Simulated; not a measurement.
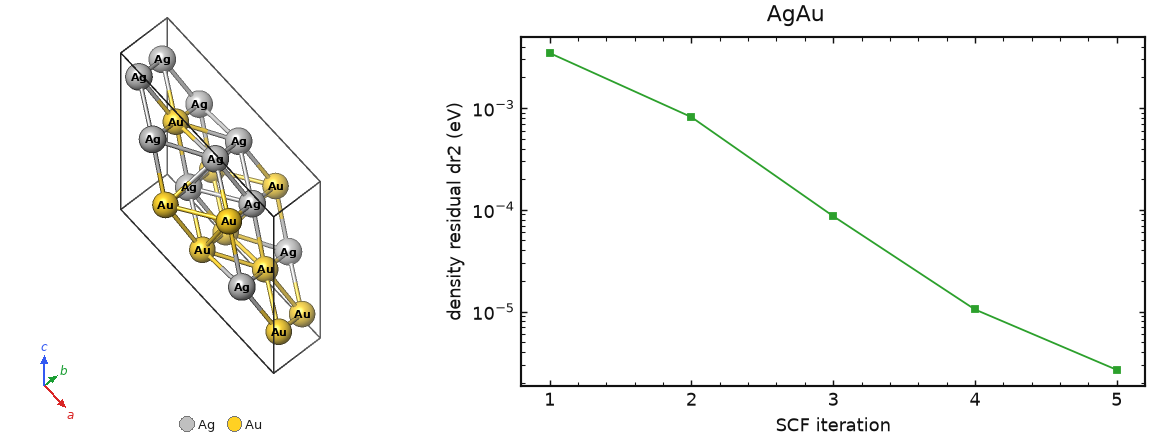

Beside the plot: the structure in its conventional cell.

Plot: SCF iterations of a calculation: density residual dr2. AgAu (Cm, 8 atoms in the cell); DFT PBE, scalar-relativistic, plane waves, PAW; cutoff 420 eV, 8×8×8 k-mesh, Gaussian smearing of 0.1 eV. The starting density is a sum of atomic densities corrected by a trained network.

It was still iterating, at step 5, when the time limit ended it. The residual is still falling at the last step (down to 2.7 × 10⁻⁶). The residual starts near 3 × 10⁻³ and ends near 2.7 × 10⁻⁶ eV.

Run time: the PBE cell relaxation behind this was stopped at its time limit after 83 s of wall time on one thread of Intel Xeon Platinum 8375C (Ice Lake). Shared host; development build.
